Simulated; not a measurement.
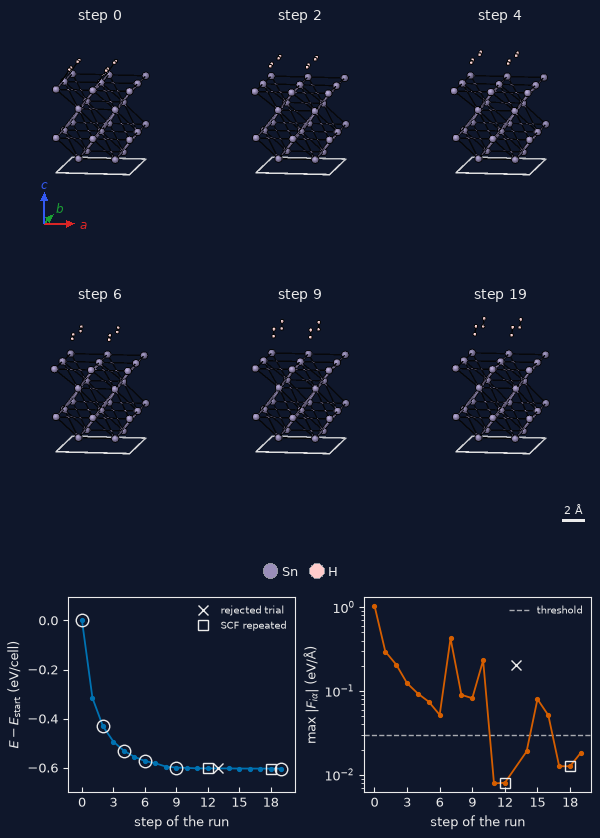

Frames of a constrained relaxation of a slab of composition Sn2H (cut from the I4/mmm phase), marked on the history of the run. The picture is a ball-and-stick view of the 2 × 2 repeat of the cell, outlined in the plane, without the vacuum, seen slightly off an axis.

Case: H2 put at a hollow Sn-Sn-Sn site. The slab is the (1 1 0) face of Sn with H2 on it. 2 atoms are held fixed.

Computed with an electronic-structure code, DFT PBEsol, scalar-relativistic, plane waves, PAW. Settings: plane-wave cutoff 420 eV; k-point mesh 9 × 9 × 1; occupations gaussian; smearing width 0.1 eV; no spin polarisation; dipole correction; atoms relaxed in a fixed cell; force threshold 0.03 eV/Å; at most 70 steps.

Q: Describe the path.

A: An H atom moves most: 1.96 Å at 16° to the normal (+c side). By element the largest moves are H 1.96 Å, Sn 0.07 Å. The cell doesn't change. Near-neighbour distances that change, for instance: H–Sn 2.214 → 3.628 Å, Sn–Sn 3.325 → 3.411 Å, Sn–Sn 3.325 → 3.249 Å, Sn–Sn 3.512 → 3.565 Å. After 16 accepted moves (19 points after the start) the energy has fallen by 0.604 eV per cell of the calculation. The largest force component left free by the constraints goes from 1 to 0.018 eV/Å. The line search rejected the trial step at point 13 of the run, counted from 0. 2 steps only repeated the SCF at the same geometry. The forces were under the threshold at step 11 (counted from 0), but the run went on from there. The run took 7.6 min on 2 threads of Intel(R) Xeon(R) Platinum 8488C (Sapphire Rapids), with other jobs on the host, peak memory 0.75 GiB. From step 0 to 2: an H atom moves most (0.38 Å), energy −0.431 eV per cell of the calculation. From step 2 to 4: an H atom moves most (0.39 Å), energy −99.9 meV per cell of the calculation. From step 4 to 6: an H atom moves most (0.39 Å), energy −41.6 meV per cell of the calculation. From step 6 to 9: an H atom moves most (0.53 Å), energy −26.9 meV per cell of the calculation. From step 9 to 19: an H atom moves most (0.31 Å), energy −4.2 meV per cell of the calculation.

Limits of the set-up: the periodic images lie only 3.4 Å apart, so the values are limited by the cell's size.
